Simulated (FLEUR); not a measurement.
## Energy of LaBi along an even scaling of the cell

System: LaBi (Fm-3m, 2 atoms in the cell).
Method: Kohn-Sham DFT of a periodic cell, BLYP, all-electron, no spin polarisation (FLEUR MaX-R8.1 (later development tree)).

The 5 runs differ only in the geometry, by an even scaling of the cell at fixed fractional positions. The structure derives from an entry of the Crystallography Open Database.

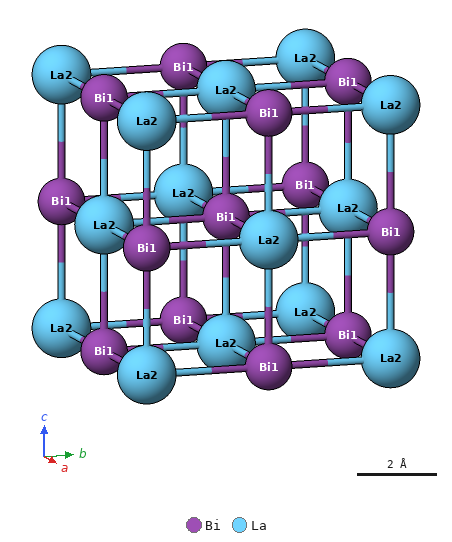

Figure 1. The structure of run 3 (ball-and-stick view of the cell 4 times as large as that of the calculation, set on its symmetry axes, seen slightly off an axis; atoms are numbered from 1 in the order of the input).

## Input of run 3
```
<?xml version="1.0" encoding="UTF-8" standalone="no"?>
<fleurInput fleurInputVersion="0.39">
   <comment>
      LaBi                                                                                                
   </comment>
   <calculationSetup>
      <cutoffs Kmax="4.1" Gmax="12.7" GmaxXC="12.7" numbands="0"/>
      <scfLoop itmax="60" minDistance="0.00001" maxIterBroyd="15" imix="Anderson" alpha="0.05" precondParam="0.0" spinf="2.0" sdNocoIR="T"/>
      <coreElectrons ctail="T" frcor="F" kcrel="0" coretail_lmax="0"/>
      <xcFunctional name="LibXC" relativisticCorrections="F">
         <LibXCName exchange="gga_x_b88" correlation="gga_c_lyp"/>
      </xcFunctional>
      <magnetism jspins="1"/>
      <soc l_soc="F" theta="0.0" phi="0.0" spav="F"/>
      <expertModes spex="0" secvar="F"/>
      <geometryOptimization l_f="F" forcealpha="1.0" forcemix="BFGS" epsdisp="0.00001" epsforce="0.00001"/>
      <ldaU l_linMix="F" mixParam="0.05" spinf="1.0"/>
   </calculationSetup>
   <cell>
      <bzIntegration valenceElectrons="32.0" mode="hist" fermiSmearingEnergy="0.00183747">
         <kPointListSelection listName="default-1"/>
         <!-- k-points included here -->
         <xi:include xmlns:xi="http://www.w3.org/2001/XInclude" href="kpts.xml"> </xi:include>
      </bzIntegration>
      <!-- symmetry operations included here -->
      <xi:include xmlns:xi="http://www.w3.org/2001/XInclude" href="sym.xml"> </xi:include>
      <bulkLattice scale="1.0">
         <bravaisMatrix>
            <row-1>    0.0000000000000000     6.2030260039994998     6.2030260039994998</row-1>
            <row-2>    6.2030260039994998     0.0000000000000000     6.2030260039994998</row-2>
            <row-3>    6.2030260039994998     6.2030260039994998     0.0000000000000000</row-3>
         </bravaisMatrix>
      </bulkLattice>
   </cell>
   <atomSpecies>
      <species name="Bismuth (Bi)" element="Bi" atomicNumber="83">
         <mtSphere radius="2.66" gridPoints="879" logIncrement="0.015"/>
         <atomicCutoffs lmax="11" lnonsphr="8"/>
         <electronConfig flipSpins="F">
            <coreConfig>(1s1/2) (2s1/2) (2p1/2) (2p3/2) (3s1/2) (3p1/2) (3p3/2) (4s1/2) (3d3/2) (3d5/2) (4p1/2) (4p3/2) (5s1/2) (4d3/2) (4d5/2) (4f5/2) (4f7/2)</coreConfig>
            <valenceConfig>(5p1/2) (5p3/2) (6s1/2) (5d3/2) (5d5/2) (6p1/2) (6p3/2)</valenceConfig>
            <stateOccupation state="(6p1/2)" spinUp="0.500000" spinDown="0.500000"/>
            <stateOccupation state="(6p3/2)" spinUp="1.000000" spinDown="1.000000"/>
         </electronConfig>
         <energyParameters s="6" p="6" d="5" f="5"/>
         <lo type="SCLO" l="1" n="5" eDeriv="0"/>
         <lo type="SCLO" l="1" n="5" eDeriv="1"/>
         <lo type="SCLO" l="0" n="6" eDeriv="2"/>
         <lo type="SCLO" l="2" n="5" eDeriv="2"/>
         <lo type="SCLO" l="3" n="5" eDeriv="2"/>
      </species>
      <species name="Lanthanum (La)" element="La" atomicNumber="57">
         <mtSphere radius="2.66" gridPoints="879" logIncrement="0.015"/>
         <atomicCutoffs lmax="11" lnonsphr="8"/>
         <electronConfig flipSpins="F">
            <coreConfig>(1s1/2) (2s1/2) (2p1/2) (2p3/2) (3s1/2) (3p1/2) (3p3/2) (4s1/2) (3d3/2) (3d5/2) (4p1/2) (4p3/2) (4d3/2) (4d5/2)</coreConfig>
            <valenceConfig>(5s1/2) (5p1/2) (5p3/2) (6s1/2) (5d3/2) (5d5/2)</valenceConfig>
            <stateOccupation state="(5d3/2)" spinUp="0.200000" spinDown="0.200000"/>
            <stateOccupation state="(5d5/2)" spinUp="0.300000" spinDown="0.300000"/>
         </electronConfig>
         <energyParameters s="6" p="5" d="5" f="4"/>
         <lo type="SCLO" l="0" n="5" eDeriv="0"/>
         <lo type="HELO" l="1" n="6" eDeriv="0"/>
         <lo type="HELO" l="1" n="6" eDeriv="1"/>
         <lo type="SCLO" l="2" n="5" eDeriv="2"/>
         <lo type="SCLO" l="3" n="4" eDeriv="2"/>
      </species>
   </atomSpecies>
   <atomGroups>
      <atomGroup species="Bismuth (Bi)">
         <relPos label="                   1">1.000/2.000 1.000/2.000 1.000/2.000</relPos>
         <force calculate="T" relaxXYZ="TTT"/>
      </atomGroup>
      <atomGroup species="Lanthanum (La)">
         <relPos label="                   2">.0000000000 .0000000000 .0000000000</relPos>
         <force calculate="T" relaxXYZ="TTT"/>
      </atomGroup>
   </atomGroups>
   <output dos="F" band="F" slice="F">
      <checks vchk="F" cdinf="F"/>
      <bandDOS minEnergy="-.5*Htr" maxEnergy="0.5*Htr" sigma="0.015" storeEVData="T"/>
      <vacuumDOS vacdos="F" integ="F" star="F" nstars="0" locx1="0.0" locy1="0.0" locx2="0.0" locy2="0.0" nstm="0" tworkf="0.0"/>
      <unfoldingBand unfoldBand="F" supercellX="1" supercellY="1" supercellZ="1"/>
      <plotting iplot="0" polar="F">
         <plot TwoD="T" vec1="  1.0  0.0  0.0" vec2="  0.0  1.0  0.0" vec3="  0.0  0.0  1.0" zero="  0.0  0.0  0.0" file="plot"/>
      </plotting>
      <chargeDensitySlicing numkpt="0" minEigenval="0.0" maxEigenval="0.0" nnne="0" pallst="F"/>
      <specialOutput eonly="F"/>
      <moessbauerParams electricFieldGradient="T" isomerShift="T" coreHyperfine="T" valenceHyperfine="T"/>
      <magneticCircularDichroism mcd="F" energyLo="-10.0" energyUp="0.0"/>
   </output>
  <!-- We include the file relax.xml here to enable relaxations (see documentation) -->
  <xi:include xmlns:xi="http://www.w3.org/2001/XInclude" href="relax.xml"> <xi:fallback/> </xi:include>
</fleurInput>
```

Run 2 has the same physical settings and fractional positions; its lattice vectors (Å) are:
```
   0.000000    3.238136    3.238136
   3.238136    0.000000    3.238136
   3.238136    3.238136    0.000000
```

## Results, with one run withheld

| run | volume per atom (Å³) | free energy per atom, from the lowest run given (meV) |
| --- | --- | --- |
| 1 | 33.246 | 142.42 |
| 2 | 33.954 | ? |
| 3 | 35.368 | 46.34 |
| 4 | 36.783 | 11.61 |
| 5 | 37.490 | 0.00 |

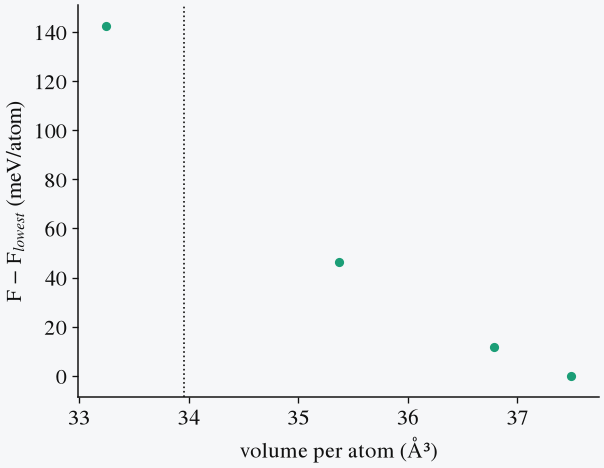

Figure 2. Free energy per atom of the runs given; the dotted line marks run 2.

Estimate the energy of run 2 from the others.

A quadratic polynomial in V^(−2/3) (the Birch–Murnaghan form), fitted to the 4 runs given, misses them by at most 0.55 meV per atom. With x = V^(−2/3) − 0.09230 Å⁻², it reads F = 37.588 + 16951 x + 1.5315e+06 x² (meV per atom). At run 2 it gives 104.03 meV per atom, and the run itself gives 103.41. The fit has no minimum inside this range.

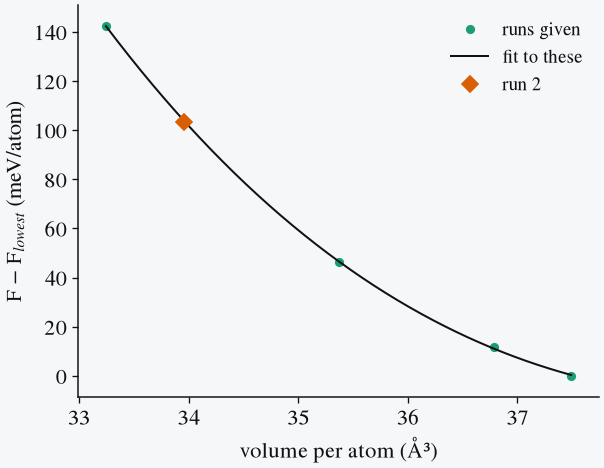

Figure 3. The fit and the withheld run.

## Output (run 2)
```
Welcome to FLEUR        (www.flapw.de)
      MaX-Release 8.1          (www.max-centre.eu)
 func_ids         131         106         131         106
The functional 'Becke 88' is an exchange functional, it belongs to the 'GGA' family and is defined in the reference(s):
[1] A. D. Becke.,  Phys. Rev. A 38, 3098 (1988)
The functional 'Lee, Yang & Parr' is a correlation functional, it belongs to the 'GGA' family and is defined in the reference(s):
[1] C. Lee, W. Yang, and R. G. Parr.,  Phys. Rev. B 37, 785 (1988)
[2] B. Miehlich, A. Savin, H. Stoll, and H. Preuss.,  Chem. Phys. Lett. 157, 200 (1989)
 Using same functional for VXC and EXC

 ========== k-point set info ==========
 Selected k-point list: default-1
 k-point list type: mesh
 7 x 7 x 7
 Number of k points: 20

 ------------Calculation Setup---------------------------
 Number of MPI-tasks      :            1
 Number of PE/node        :            1
 Number of OMP-threads    :            1
 Most efficient MPI parallelization for:
           1           2           4           5          10          20
 Additional eigenvalue parallelization possible
 Number of basis functions:          615
 Approximate size of matrices (H+S) per k-point:         0.006 GB
 --------------------------------------------------------

 Iteration:     1   Distance:      39.66380904 me/bohr^3

 Iteration:     2   Distance:      37.60734033 me/bohr^3

 Iteration:     3   Distance:       3.46829180 me/bohr^3

 Iteration:     4   Distance:       1.83352568 me/bohr^3

 Iteration:     5   Distance:       0.44172909 me/bohr^3

 Iteration:     6   Distance:       0.13006978 me/bohr^3

 Iteration:     7   Distance:       0.11027934 me/bohr^3

 Iteration:     8   Distance:       0.07181169 me/bohr^3

 Iteration:     9   Distance:       0.01785743 me/bohr^3

 Iteration:    10   Distance:       0.01371337 me/bohr^3

 Iteration:    11   Distance:       0.00199221 me/bohr^3

 Iteration:    12   Distance:       0.00152524 me/bohr^3

 Iteration:    13   Distance:       0.00054205 me/bohr^3

 Iteration:    14   Distance:       0.00008479 me/bohr^3

 Iteration:    15   Distance:       0.00009769 me/bohr^3

 Iteration:    16   Distance:       0.00008625 me/bohr^3

 Iteration:    17   Distance:       0.00003711 me/bohr^3

 Iteration:    18   Distance:       0.00001149 me/bohr^3

 Iteration:    19   Distance:       0.00000389 me/bohr^3

 ********************************************************************
 Run finished successfully
 Stop message:
   all done
 ********************************************************************
```

Notes: Spin–orbit coupling is left out, which matters for Bi.

Wall-clock times with 2 atoms in the input: BLYP equation of state (4 runs), 52 to 63 s each; BLYP band structure, 66 s. They ran on one thread of Arm Neoverse V1. Launch command of the longest: `inpgen -f crystal.txt -profile fastHighL; fleur_MPI; fleur_MPI (bands)`. The times give a sense of scale, and aren't a controlled comparison. The hosts were shared with other jobs, which can slow a run.
